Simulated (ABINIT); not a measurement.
ZnS: effective mass calculation (part 3 of 3)

Continued. System: ZnS (P6₃mc, 4 atoms in the cell). Method: Kohn-Sham DFT of a periodic cell, LDA, PseudoDojo NC SR LDA v0.4.1 standard, no spin polarisation (ABINIT 10.8.3); cutoff 979.61 eV, 6×6×4 k-mesh, fixed occupations. The structure derives from an entry of the Crystallography Open Database.

Geometry of the input (Å; fractional positions):
```
3.8110  0.0000  0.0000
-1.9055  3.3004  0.0000
0.0000  0.0000  6.2340
Zn 0.6667  0.3333  0.5000
Zn 0.3333  0.6667  0.0000
S  0.6667  0.3333  0.8850
S  0.3333  0.6667  0.3850
```

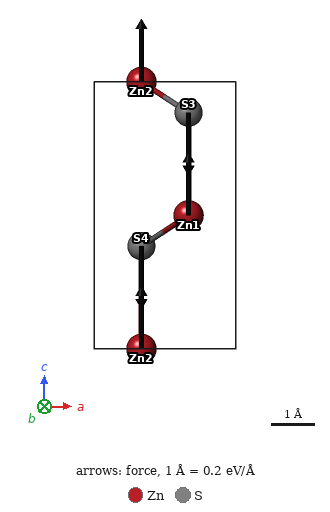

Figure 1. Forces on the atoms as black arrows (ball-and-stick view of the cell of the calculation, along the b axis; atoms are numbered from 1 in the order of the input). The largest act on Zn1, Zn2 (0.30 eV/Å); S3, S4 (0.30 eV/Å). The geometry is not a stationary point of this energy.

Key numbers

```csv
quantity,value
outcome,converged
space group (tolerance 0.01 Å),P6₃mc (186)
electrons treated,52
free energy,−11975.0947 eV
Fermi energy,3.487 eV
pressure,−5.73 GPa
largest force (length of the vector),0.296 eV/Å
wall time,3.6 min
peak memory,0.36 GiB
```

Remarks

The cell is under a tension of 5.7 GPa at this level, so it is not at its volume of zero pressure.

Hardware used: one thread of Arm Neoverse V1. The host was shared with other jobs.
